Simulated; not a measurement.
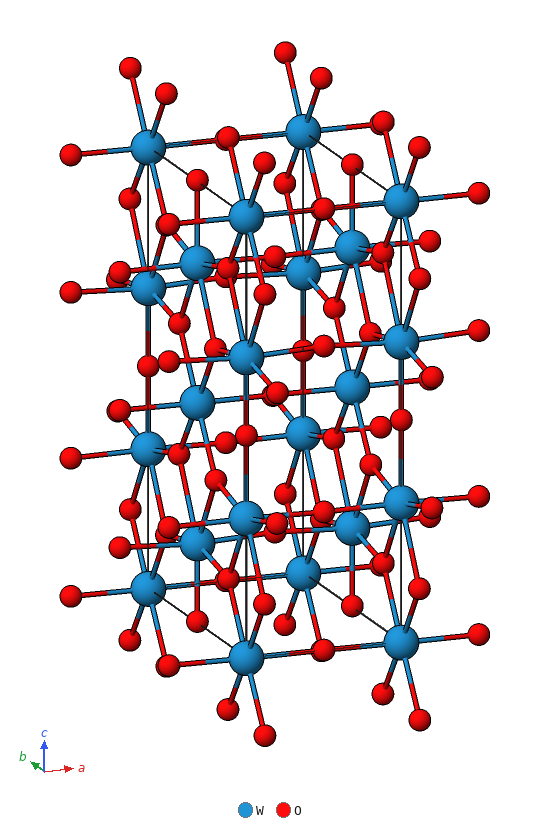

A ball-and-stick picture of a crystal structure, seen slightly off an axis. One conventional unit cell is framed, with atoms on its boundary repeated. Some atoms of the next cells are drawn as well.

State composition, symmetry and coordination.

It has the composition W3O8. Space group Amm2 (No. 38), lattice base-centred orthorhombic. Atoms per cell: 22 (6 W, 16 O). W takes three kinds of site: 2a with seven O; 2a with seven O; 2a with six O in a distorted octahedral arrangement. Some metal-metal contacts may not be counted. The coordination, counted out to bonding distance, is O 2 to 3 (mean 2.5). Some metal-metal contacts may not be counted. The bonds build a three-dimensional framework.

Origin of the cell: a structure listed in the Materials Project. The atoms were relaxed in a fixed cell with the program, DFT PBEsol, scalar-relativistic, plane waves, PAW.

At this level of theory the run's own cell isn't at rest (stretched, at -18 GPa), so its distances can differ from those at equilibrium, the more so the softer the solid.

Time and hardware: the PBEsol relaxation behind this (22 atoms in its input) took 6.3 min of wall time on 4 threads of virtual AMD Turin (Zen 5), with a peak memory of 1.9 GiB. The host was shared, so the time is rough. The program was a development build.
